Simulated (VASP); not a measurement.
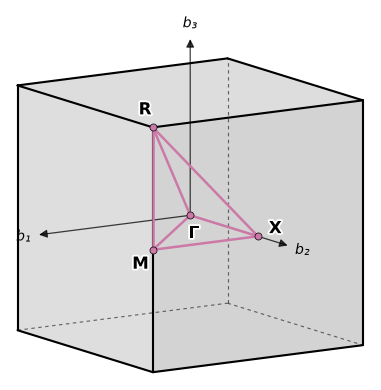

Crystal: Ni3Ge, a cell listed in the Materials Project, as set up for an electronic-structure calculation. The first Brillouin zone and its special points. Geometry calculated from the standardised cell; symmetry tolerance 0.002 Å.

Space group Pm-3m (No. 221); a = 3.530 Å, b = 3.530 Å, c = 3.530 Å, α = 90.00°, β = 90.00°, γ = 90.00°.

Labels and path follow the convention of Hinuma et al. (2017), as computed by seekpath; the arrows show the directions of the reciprocal primitive vectors b₁, b₂, b₃, in which coordinates are given; lengths include the factor 2π.

Q: List the special points with their coordinates and distances from Γ.

A:
```json
{"point": "Γ", "k₁": "0", "k₂": "0", "k₃": "0", "length of k (1/Å)": "0.000"}
{"point": "R", "k₁": "1/2", "k₂": "1/2", "k₃": "1/2", "length of k (1/Å)": "1.541"}
{"point": "M", "k₁": "1/2", "k₂": "1/2", "k₃": "0", "length of k (1/Å)": "1.258"}
{"point": "X", "k₁": "0", "k₂": "1/2", "k₃": "0", "length of k (1/Å)": "0.890"}
```

Q: What is the zone's volume?

A: (2π)³ over the primitive cell's volume of 44.00 Å³: 5.64 Å⁻³.

Timing: the PBE single point behind this (4 atoms in its input) took 90 s of wall time on one MPI rank of Intel Xeon Platinum 8488C (Sapphire Rapids). Command: `mpirun -np 1 vasp_std > vasp.out`. The host was shared with other jobs.
